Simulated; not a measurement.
Input of the run:

```yaml
crystal:
  lattice:
    - [3.1841260822, 0.0, 0.0]
    - [-1.5920630411, 2.757534076, 0.0]
    - [0.0, 0.0, 17.33459995]
  atoms:
    - { symbol: Mo, position: [0.0, 0.0, 0.0] }
    - { symbol: S, position: [0.3333333333, 0.6666666667, 0.91050702] }
    - { symbol: S, position: [0.3333333333, 0.6666666667, 0.08949298] }
hamiltonian:
  xc: r2scan
  pseudopotentials: { kind: paw }
kpoints:
  mp_grid: { grid: [10, 10, 2] }
  band_path:
    path:
      - [[0.0, 0.0, 0.0], [0.5, 0.0, 0.0], [0.3333333333, 0.3333333333, 0.0], [0.0, 0.0, 0.0], [0.0, 0.0, 0.5], [0.5, 0.0, 0.5], [0.3333333333, 0.3333333333, 0.5], [0.0, 0.0, 0.5]]
      - [[0.5, 0.0, 0.5], [0.5, 0.0, 0.0]]
      - [[0.3333333333, 0.3333333333, 0.0], [0.3333333333, 0.3333333333, 0.5]]
    npoints: 14
scf:
  occupations: { method: fermi_dirac, width: 0.05 }
  n_extra_bands: 7
output:
  forces: true
  stress: true
  eigenvalues: true
  fatbands: false
```

System: a single 1H layer of MoS₂, 3 atoms in the cell.

Method: r2SCAN, built-in PAW, no spin polarisation, no spin-orbit coupling, 10×10×2 k mesh, 500 eV cutoff, Fermi-Dirac smearing of 0.05 eV.

What does the calculation give for the electronic structure? The path is Γ–M–K–Γ.

The bands leave a gap. The gap along this path is 1.67 eV and indirect, from the valence-band top at Γ to the conduction-band bottom at K; the smallest direct gap is 1.76 eV, at K. At K the top valence band lies only 0.09 eV lower. The top valence level at Γ is a single band, not degenerate (spin aside). The top valence band spans 1.0 eV and the lowest conduction band 1.2 eV. The direct gaps are 3.01 eV at M, 1.76 eV at K and 2.88 eV at Γ.

Spin-orbit coupling is left out, which matters for Mo. The PAW data sets were made with another functional. The measured monolayer has a direct gap at K; the cell width and spin-orbit coupling decide how near Γ comes to the top. LDA, GGA and most meta-GGA functionals understate gaps.

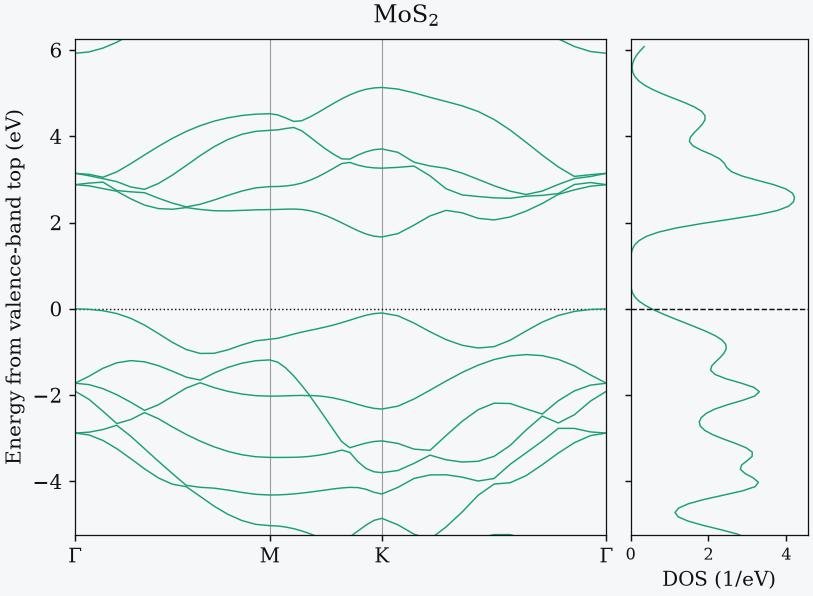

Band structure and density of states. Energies are counted from the top of the valence band. The DOS curve is built from the levels of the k mesh with Gaussians 0.55 eV wide, which also blur the band edges; ripples of that width can come from the mesh.

Time and hardware: a run of the r2SCAN band structure behind this (3 atoms in its input) took 35 s of wall time on 2 threads of Intel Xeon at 2.5 GHz (Skylake/Cascade Lake), with a peak memory of 0.74 GiB. Command: `dft run input.yaml --threads 2 --pin off --max-ram 5632MiB --backend cpu --events-out ev --progress --plain --runs-dir out`. The host was shared, so the time is rough. The program was a development build.
